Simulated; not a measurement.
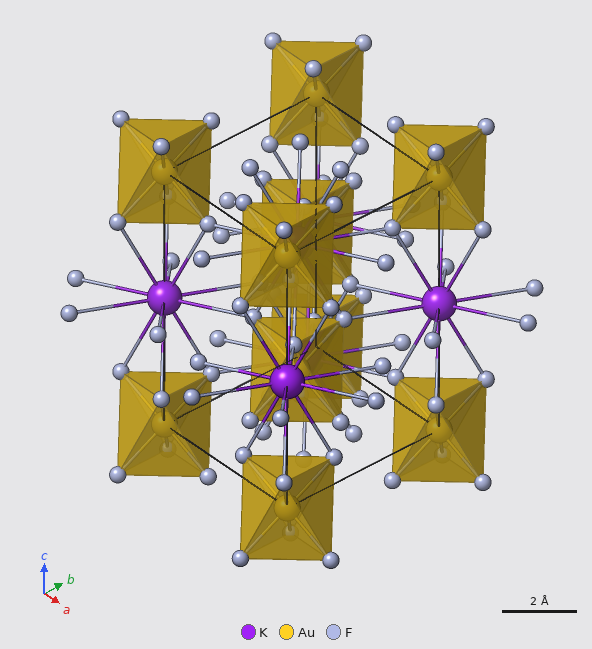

Structure drawing (polyhedral), viewed slightly off an axis. The lines enclose the conventional unit cell; boundary atoms appear with their images. Some atoms of the next cells are drawn as well. Cell: a = 7.51 Å, b = 7.51 Å, c = 7.33 Å, α = 90.00°, β = 90.00°, γ = 120.00°.

Note that this is a structure as deposited in the Crystallography Open Database, scaled to 100.7 % of the listed volume, and that it hasn't been relaxed. A calculation with the program used it as input.

**Notes on the structure:**

Chemical formula KAuF$_{6}$. It takes space group R-3m (No. 166) on a rhombohedral (trigonal R) lattice. Cell content: 3 K, 3 Au, 18 F, that is 3 formula units. The polyhedra are AuF6 octahedra; they share no atoms with one another. The coordination shell of K holds twelve F at about 2.8 to 2.9 Å. About every Au there are six F in a distorted octahedral arrangement at about 1.9 Å. About every F there are two K and one Au (about 2.8 to 2.9 Å to K, 1.9 Å to Au). With all bonds counted the structure is a three-dimensional framework. Leaving out the bonds to K, what remains is separate AuF6 groups.

Method used: unnamed code, DFT, PAW plane waves, r2SCAN. It ran with a kinetic-energy cutoff of 500 eV, k-points about 0.26 Å⁻¹ apart, cold smearing of 0.22 eV, no spin polarisation.

**What is the electronic character?**

A semiconductor at this level, with a gap of 2.96 eV on the k-mesh.

**What charge does Bader's analysis assign to each element?**

K +0.93 e; Au +2.24 e; F -0.53 e.

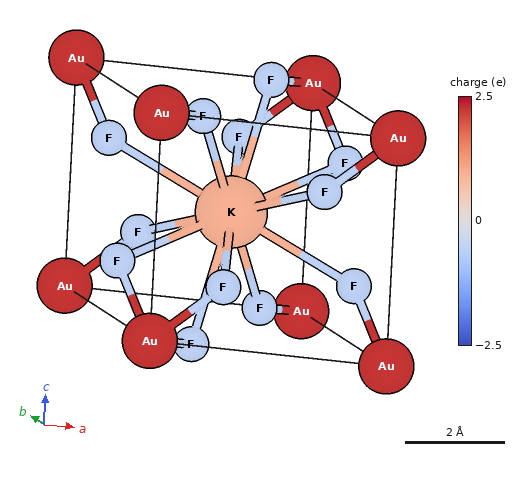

The atoms coloured by those charges. The run's cell of 8 atoms is drawn, so axes and origin can differ from the first picture.

**Has the structure come to rest?**

No. The largest force is 0.81 eV/Å, on F. The pressure is 3.1 GPa, so the cell would expand. The stress isn't hydrostatic: its largest component is 4.3 GPa in size.

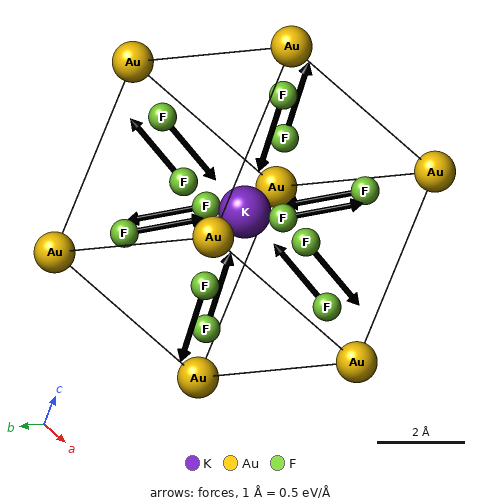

The forces as arrows. The run's cell of 8 atoms is drawn, so axes and origin can differ from the first picture.

Timing: the run behind this (8 atoms in its input) took 62 s of wall time on one thread (processor not recorded). The program was a development build.
